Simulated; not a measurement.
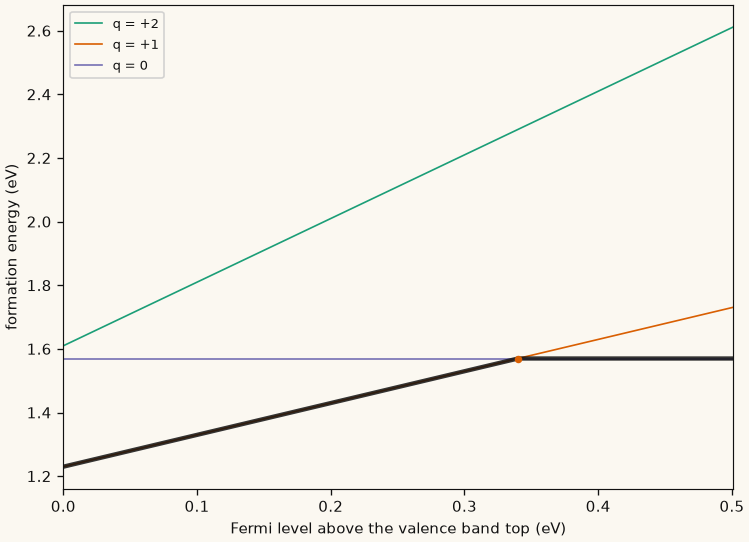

Figure. Formation energy of each charge state against the Fermi level for substitution (removed In, added Bi) in InP. The thick line follows the lowest charge state; the axis spans the host's computed gap.

The stable charge changes at 0.34 eV (+1/0) above the valence band top. Of the charges run, the lowest is +1 at the valence band top, +1 at mid-gap and 0 at the conduction band bottom, 0.50 eV higher. With the Fermi level at mid-gap the formation energy is 1.5 eV against the elements' standard states.

Computed with an electronic-structure code: charge states of a point defect in a periodic supercell, each relaxed, energies over the elements' standard states with the Fermi level at the host's valence band top, point-charge and potential alignment terms added, no band filling term, levels over that top; plane waves with PAW datasets; energies extrapolated to zero smearing. Level: PBE, allowed, no spin-orbit coupling.

host atoms in supercell 16; wave cutoff 420 eV; k mesh 3×3×3; occupations Gaussian; smearing width 0.01 eV; k shift (0, 0, 0) (mesh steps); start displacement 0 Å; defect kind substitution; removed element In; added element Bi; defect place (0.6667, 0.3333, 0.5002) (fraction of the host cell vector); host gap 0.501 eV; static dielectric xx yy zz (13.9, 13.9, 14.91).

Cell as given: a = 4.206 Å, b = 4.206 Å, c = 6.905 Å, α = 90.00°, β = 90.00°, γ = 120.00°; 4 atoms.

Caveats: charged cell in a neutralising background; coarse k mesh; fractional moment from partly filled bands; narrow smearing for a metal; potential alignment in doubt; small supercell; symmetry that the supercell leaves at the site kept.

Wall time of the runs with 16 atoms in the input: PBE single point, 15 s; PBE relaxation (3 runs), 65 s to 2.5 min each. They ran on 4 threads of Intel Xeon at 2.5 GHz (Skylake/Cascade Lake). Launch command: `dft run input.yaml --threads 4 --pin off --max-ram 10240MiB --backend cpu --events-out ev --progress --plain --runs-dir out`. The times give a sense of scale, and aren't a controlled comparison. The machines were shared, and the program was a development build.
